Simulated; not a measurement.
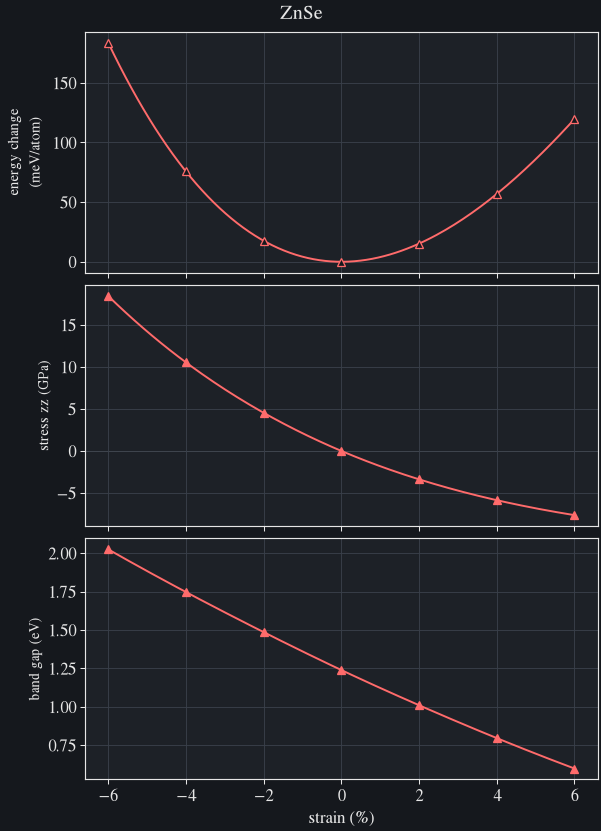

The plot gives the computed energy change, stress zz and band gap against strain for ZnSe, space group F-43m (No. 216).

Starting cell:
```xyz
4
Lattice="2.8166 2.8166 0.0000 -2.8166 2.8166 0.0000 0.0000 0.0000 5.6332" Properties=species:S:1:pos:R:3 pbc="T T T"
Zn    0.0000    0.0000    0.0000
Zn    0.0000    2.8166    2.8166
Se    1.4083    1.4083    1.4083
Se   -1.4083    1.4083    4.2249
```

Calculation: energy, stress and cell of a relaxed crystal along a series of strains, atoms and what the cell freedom names relaxed within the symmetry; stress is positive in compression; plane waves with PAW datasets, Γ-centred k mesh; energies extrapolated to zero smearing. Level: PBEsol, no spin polarisation.

- wave cutoff: 420 eV
- k mesh: 8×8×6
- occupations: Gaussian
- smearing width: 0.02 eV
- strain kind: isotropic
- cell freedom: cell held, all vectors scaled

Is the starting structure at a minimum along this coordinate?

Yes: the energy rises on both sides of the starting structure, which is therefore a minimum along this path.

How does the stress zz vary with strain?

It falls from 18.44 GPa at strain −6 % to −7.64 GPa at 6 %, and changes sign near 0 %.

Caveats: a crossing between the sampled k points may be missed.

Time and hardware: 7 timed runs behind this (PBEsol single point; inputs of 4 atoms) took 9 to 26 s of wall time each (median 17 s), on one thread of Arm Neoverse V1 or Intel Xeon 6975P-C (Granite Rapids). Launch command: `dft run input.yaml --threads 1 --pin off --max-ram 2560MiB --backend cpu --events-out ev --progress --plain --runs-dir out`. The hosts were shared, so the times are rough. The program was a development build.
